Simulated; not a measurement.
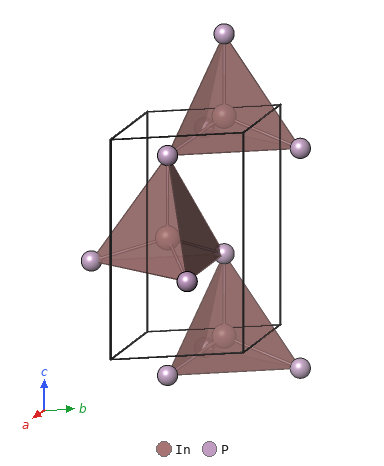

Shown here is a polyhedral view of the crystal, taken slightly off an axis. The parallelepiped is the conventional unit cell. A few atoms beyond the faces are included.

InP, wurtzite, space group P6_3mc (No. 186), a = 4.156 Å, b = 4.156 Å, c = 6.821 Å, α = 90.00°, β = 90.00°, γ = 120.00°. The cell started as a structure listed in the Materials Project. The cell was then strained or its atoms displaced on purpose. An electronic-structure calculation with the program was run on it.

This one geometry was computed with an electronic-structure code (DFT, plane waves, PAW) at three levels of theory: HSE06, PBE and r2SCAN. It was relaxed with r2SCAN and then strained.

**Which level gives the highest pressure at this volume, and what does that say about its equilibrium volume?**

Highest: PBE (2.3 GPa), which points to the largest equilibrium volume. Lowest, with the smallest volume: HSE06 (0.5 GPa) and r2SCAN (0.7 GPa). Levels within 0.5 GPa of each other can't be told apart.

**How does the band gap change with the level of theory?**

PBE: a gap of 0.70 eV, direct; r2SCAN: a gap of 1.16 eV, direct; HSE06: a gap of 1.48 eV, direct.

**Collect the results in a table.**

| level | cutoff (eV) | k-mesh of the run's cell | gap (eV) | pressure (GPa) |
| --- | --- | --- | --- | --- |
| HSE06 | 420 | 6×6×4 | 1.48 | 0.5 |
| PBE | 420 | 12×12×4 | 0.70 | 2.3 |
| r2SCAN | 500 | 12×12×4 | 1.16 | 0.7 |

Gaps are taken on the k-mesh or band path of each run.

Wall time of the runs with 4 atoms in the input: PBE single point, 1.2 s; r2SCAN single point, 2.6 s; HSE06 single point, 37 s. They ran on 4 threads of AMD EPYC 9R45 (Zen 5). Launch command: `dft run input.yaml --threads 4 --pin off --max-ram 4608MiB --backend cpu --events-out ev --progress --plain --runs-dir out`. This isn't a like-for-like benchmark. The hosts were shared, and the program was a development build.
